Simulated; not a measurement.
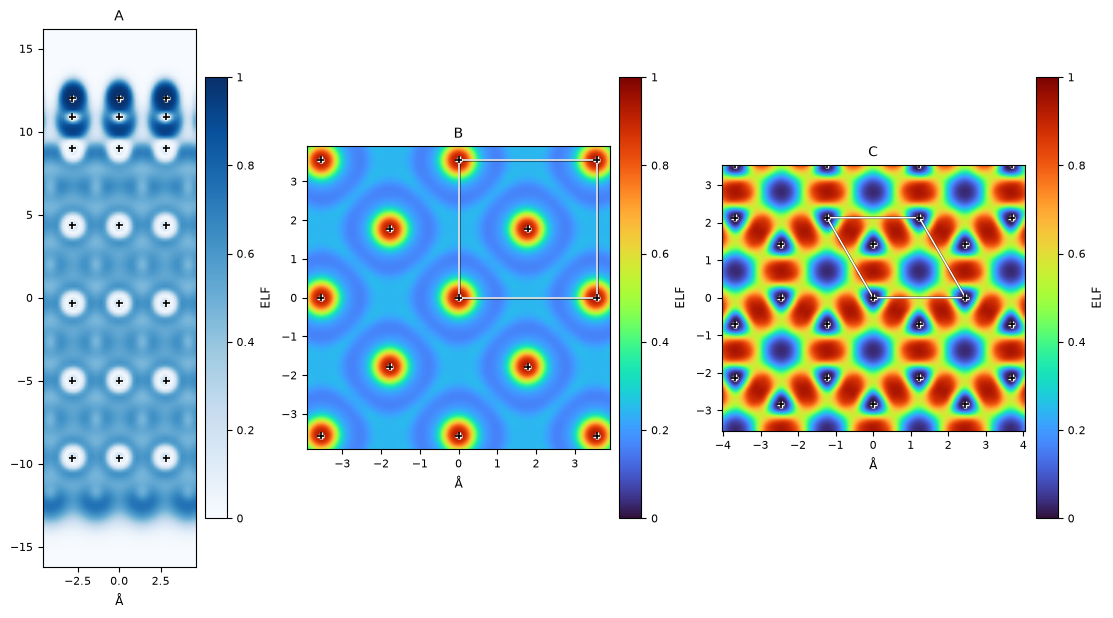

The ELF of 3 systems, each on a plane through atoms (crosses mark nuclei in the plane).

These are results of an electronic-structure code, DFT PBEsol, scalar-relativistic, plane waves, PAW, not measurements.

System 1: Cu, the (010) plane of the conventional cell. Space group Fm-3m; computed without spin polarisation.

System 2: C, the (001) plane of the standardised cell. Space group C2/m; a cell that goes back to a database of computed crystals (as listed there, or changed since), not necessarily the ambient phase.

System 3: Al10HC (slab), the (010) plane of the calculation cell, a cut from vacuum to vacuum. Computed without spin polarisation.

```
Al C H
1.0
     2.83628    0.00000    0.00000
    -1.41814    2.45629    0.00000
     0.00000    0.00000   41.07484
Al C H
10 1 1
Direct
  0.33333 0.66667 0.20694
  0.00000 0.00000 0.26368
  0.66667 0.33333 0.32042
  0.00000 0.00000 0.37716
  0.33333 0.66667 0.43389
  0.00000 0.00000 0.49072
  0.66667 0.33333 0.54803
  0.00000 0.00000 0.60498
  0.33333 0.66667 0.66193
  0.00000 0.00000 0.71818
  0.00000 0.00000 0.76448
  0.00000 0.00000 0.79120
```

Question: Which map belongs to which system?

Answer: Panel A is system 3, Al10HC: the plane holds Al, C and H. C–H (1.10 Å): the ELF is about 1 at the midpoint; a covalent bond by its length. Panel B is system 1, Cu: the plane holds Cu. Cu–Cu (2.52 Å): the ELF is about 0.20 at the midpoint; no localised pair shows between them. Panel C is system 2, C: the plane holds C. C–C (1.42 Å): the ELF peaks at about 0.95 between the atoms: localised, covalent bonding.

Wall-clock times: PBEsol cell relaxation (2 runs), 2.3 to 82 s each on 1 to 4 threads; PBEsol relaxation (12 atoms), 3.1 min on one thread. They ran on Arm Neoverse N1 or Intel Xeon 6975P-C (Granite Rapids). Launch command of the longest: `dft run input.yaml --threads 1 --pin off --max-ram 2560MiB --backend cpu --events-out ev --progress --plain --runs-dir out`. The times give a sense of scale, and aren't a controlled comparison. The hosts were shared, and the program was a development build.
